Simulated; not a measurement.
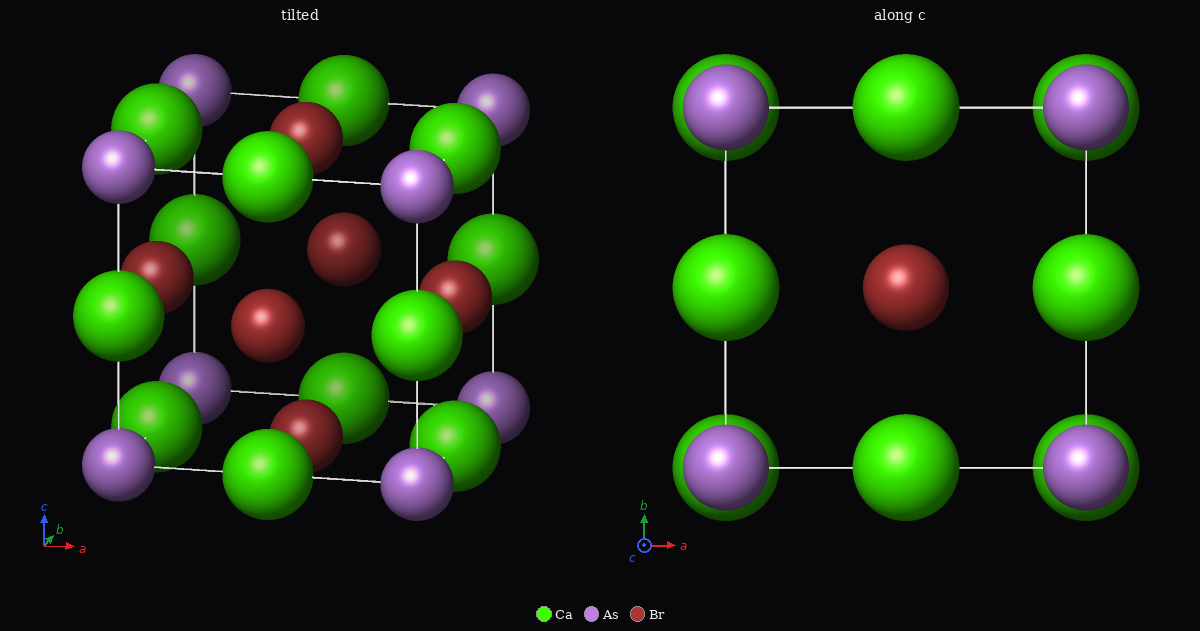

This spheres-only model is shown slightly off an axis and along the c axis. The parallelepiped is the conventional unit cell.

Ca$_{3}$AsBr$_{3}$, space group Pm-3m (No. 221), a = 5.922 Å, b = 5.922 Å, c = 5.922 Å, α = 90.00°, β = 90.00°, γ = 90.00°. Provenance: a structure listed in the Materials Project. Earlier steps of the study, as a rule a relaxation of our own, may have changed the cell and positions, so they can lie some per cent off the listed ones. It went into a calculation with the program.

This one geometry was computed with an electronic-structure code (DFT, plane waves, PAW) at five levels of theory: r2SCAN, HSE06, PBE0, PBE with spin-orbit coupling and PBE. It was relaxed beforehand with r2SCAN.

Q: How does the band gap change with the level of theory?

A: PBE with spin-orbit coupling: a gap of 1.56 eV, direct; PBE: a gap of 1.64 eV, direct; r2SCAN: a gap of 2.01 eV, direct; HSE06: a gap of 2.53 eV, direct; PBE0: a gap of 3.20 eV, direct.

Q: Collect the results in a table.

A:
| level | cutoff (eV) | k-mesh of the run's cell | gap (eV) | pressure (GPa) |
| --- | --- | --- | --- | --- |
| r2SCAN | 500 | 4×4×4 | 2.01 | 0.0 |
| HSE06 | 420 | 4×4×4 | 2.53 | 0.4 |
| PBE0 | 420 | 4×4×4 | 3.20 | 0.3 |
| PBE with spin-orbit coupling | 420 | 4×4×4 | 1.56 | 0.6 |
| PBE | 420 | 4×4×4 | 1.64 | 0.6 |

Gaps are taken on the k-mesh, the band path or extra points of each run.

Timing: 5 timed runs behind this (inputs of 7 atoms) took 2.5 to 55 s of wall time each (median 8.1 s), on 4 threads of Intel Xeon 6975P-C (Granite Rapids). Among them: PBE band structure, 2.5 s; r2SCAN single point, 2.6 s; HSE06 single point, 53 s; PBE0 single point, 55 s. The times give a sense of scale, and aren't a controlled comparison. The hosts were shared, so the times are rough. The program was a development build.
